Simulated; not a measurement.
MnIn8Ga7As16 (cell with a defect)

Input

```
crystal:
  lattice:
    - [0.0, -8.4181630986, 5.9997409569]
    - [-8.4181630986, 0.0, -5.9997409569]
    - [8.4181630986, 0.0, -5.9997409569]
  atoms:
    - { symbol: In, position: [0.5, 0.25, 0.75] }
    - { symbol: In, position: [0.0, 0.5, 0.0] }
    - { symbol: In, position: [0.5, 0.5, 0.5] }
    - { symbol: In, position: [0.5, 0.0, 0.0] }
    - { symbol: In, position: [0.0, 0.25, 0.25] }
    - { symbol: In, position: [0.0, 0.75, 0.75] }
    - { symbol: In, position: [0.5, 0.75, 0.25] }
    - { symbol: In, position: [0.0, 0.0, 0.5] }
    - { symbol: Mn, position: [0.25, 0.25, 0.0], spin: 4.0 }
    - { symbol: Ga, position: [0.75, 0.5, 0.25] }
    - { symbol: Ga, position: [0.25, 0.5, 0.75] }
    - { symbol: Ga, position: [0.25, 0.0, 0.25] }
    - { symbol: Ga, position: [0.75, 0.25, 0.5] }
    - { symbol: Ga, position: [0.75, 0.75, 0.0] }
    - { symbol: Ga, position: [0.25, 0.75, 0.5] }
    - { symbol: Ga, position: [0.75, 0.0, 0.75] }
    - { symbol: As, position: [0.5, 0.9903642792, 0.7403642792] }
    - { symbol: As, position: [0.0, 0.2403642792, 0.9903642792] }
    - { symbol: As, position: [0.5, 0.2403642792, 0.4903642792] }
    - { symbol: As, position: [0.5, 0.7403642792, 0.9903642792] }
    - { symbol: As, position: [0.0, 0.9903642792, 0.2403642792] }
    - { symbol: As, position: [0.0, 0.4903642792, 0.7403642792] }
    - { symbol: As, position: [0.5, 0.4903642792, 0.2403642792] }
    - { symbol: As, position: [0.0, 0.7403642792, 0.4903642792] }
    - { symbol: As, position: [0.25, 0.2596357208, 0.7596357208] }
    - { symbol: As, position: [0.75, 0.5096357208, 0.0096357208] }
    - { symbol: As, position: [0.25, 0.5096357208, 0.5096357208] }
    - { symbol: As, position: [0.25, 0.0096357208, 0.0096357208] }
    - { symbol: As, position: [0.75, 0.2596357208, 0.2596357208] }
    - { symbol: As, position: [0.75, 0.7596357208, 0.7596357208] }
    - { symbol: As, position: [0.25, 0.7596357208, 0.2596357208] }
    - { symbol: As, position: [0.75, 0.0096357208, 0.5096357208] }
basis:
  ecutwfc: 420
  xc_grid: 2
kpoints:
  mp_grid: { grid: [3, 3, 3], shift: [0.0, 0.0, 0.0] }
hamiltonian:
  xc: pbe
scf:
  occupations: { method: gaussian, width: 0.1 }
output:
  forces: true
  stress: false
  eigenvalues: true
  populations: true
  write_density: true
  write_potential: true
  elf: true
  volumetric_format: npy
magnetization:
  spin_polarized: true
relax:
  adjacent_minimum: "off"
  f_tol: 0.025
  max_steps: 45
```

Run with:

```sh
dft run input.yaml --threads 4 --pin off --max-ram 10240MiB --backend cpu --events-out ev --progress --plain --runs-dir out
```

The fields are those of the run's last geometry, not of the input's.

Spin-polarised.

Theory: DFT PBE, scalar-relativistic, plane waves, PAW.

Core electrons are frozen (PAW), and the valence fields are smoothed inside the atomic spheres.

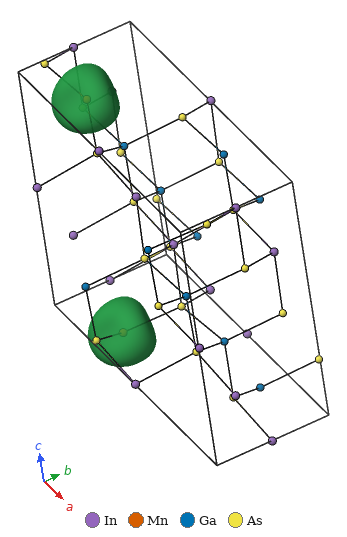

Figure 1. Isosurface of the spin density at +0.04 e/Å³ (green), seen slightly off an axis. Sticks mark near contacts.

Q: Where is the spin, and how is it ordered?

A: The spin density sits on Mn: +3.6 μB in one cell of 32 atoms: a single local moment. The cell of the calculation (32 atoms) carries 4.0 μB of net spin moment.

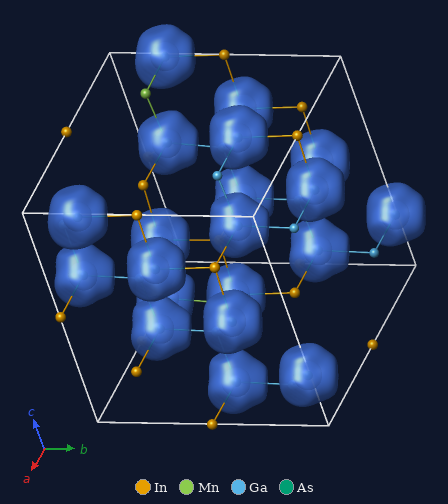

Figure 2. Isosurface of the ELF at 0.55 (blue), seen at an oblique angle. Only the valence region is drawn (cores and ρ < 0.01 e/Å³ removed). Sticks mark near contacts.

Q: What do the ELF domains correspond to?

A: The ELF exceeds this value in 16 regions on As in which the atom's valence shell and bonds are merged, counted in one cell of 32 atoms. Regions shared between cells count once.


Mn–As (2.49 Å): the ELF peaks at about 0.75 between the atoms. Ga–As (2.50 Å): the ELF peaks at about 0.75 between the atoms.

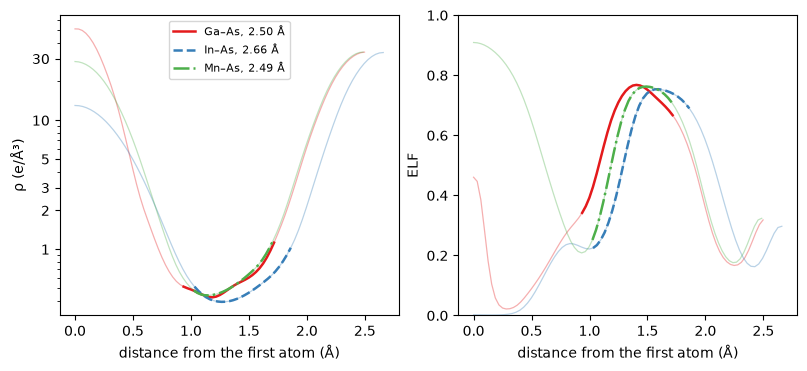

Figure 3. Valence electron density and ELF along straight lines between neighbouring atoms. Thin, pale parts lie inside the atomic spheres.

Q: Compare the contacts.

A: Ga–As (2.50 Å): ρ at the midpoint is about 0.44 e/Å³; the ELF peaks at about 0.75 between the atoms.
In–As (2.66 Å): ρ at the midpoint is about 0.4 e/Å³; the ELF peaks at about 0.75 between the atoms.
Mn–As (2.49 Å): ρ is about 0.46 e/Å³ halfway; the ELF peaks at about 0.75 between the atoms.

Q: Metal or insulator at this level of theory?

A: It has no gap at the Fermi level in this calculation.

Run time: the PBE relaxation behind this (32 atoms in its input) took 7.9 min (wall time) on 4 threads of Intel Xeon Platinum 8259CL (Skylake/Cascade Lake), with a peak memory of 5.5 GiB. The host was shared with other jobs. The program was a development build.
